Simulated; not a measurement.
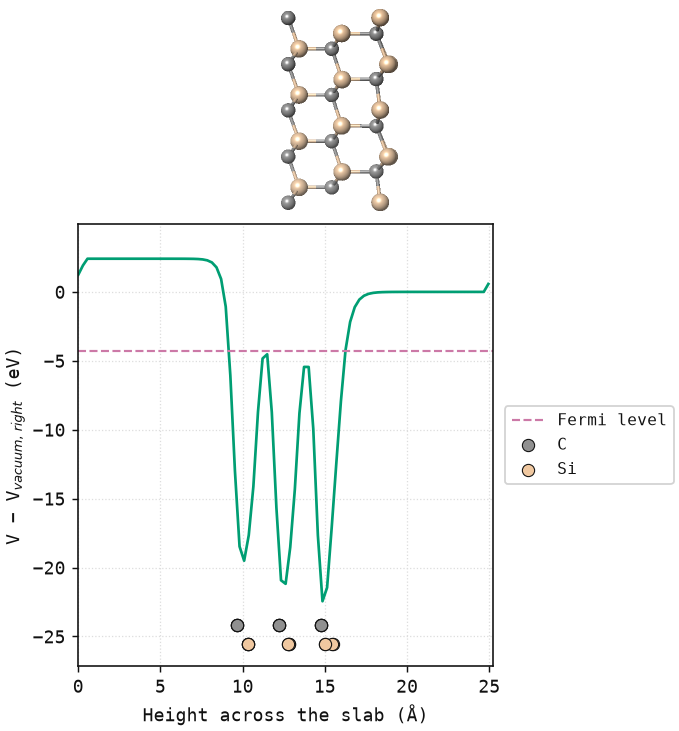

What does the plot show?

Plane-averaged electrostatic potential energy of an electron across the slab; circles at the bottom mark the heights of the atoms. The structure is drawn too. System: a (111) slab cut from SiC (F-43m), ended by Si above and C below, 24 atoms in the cell, the slab at its places in the relaxed adsorbed structure. Level of theory: DFT PBE+D3(BJ), scalar-relativistic, plane waves, PAW, no spin polarisation, 3×3×1 k mesh, Gaussian smearing of 0.05 eV.

The work function is 4.30 eV at the right face and 6.70 eV at the left. The vacuum level is 2.41 eV higher at the left than at the right, so the slab carries a dipole along its normal; the ramp in the vacuum, at or near the edge of the plot, is the dipole correction that keeps each side flat. The outermost atoms are 5.8 Å apart, which leaves 19.4 Å of vacuum in a cell 25.2 Å high.

The atoms aren't at rest in this cell (largest force 3.2 eV/Å), so the relaxed material can differ.

Run time: the PBE+D3(BJ) single point behind this (24 atoms in its input) took 16 s on 2 threads of Intel Xeon Platinum 8488C (Sapphire Rapids), with a peak memory of 1.1 GiB. The host was shared with other jobs. The program was a development build.
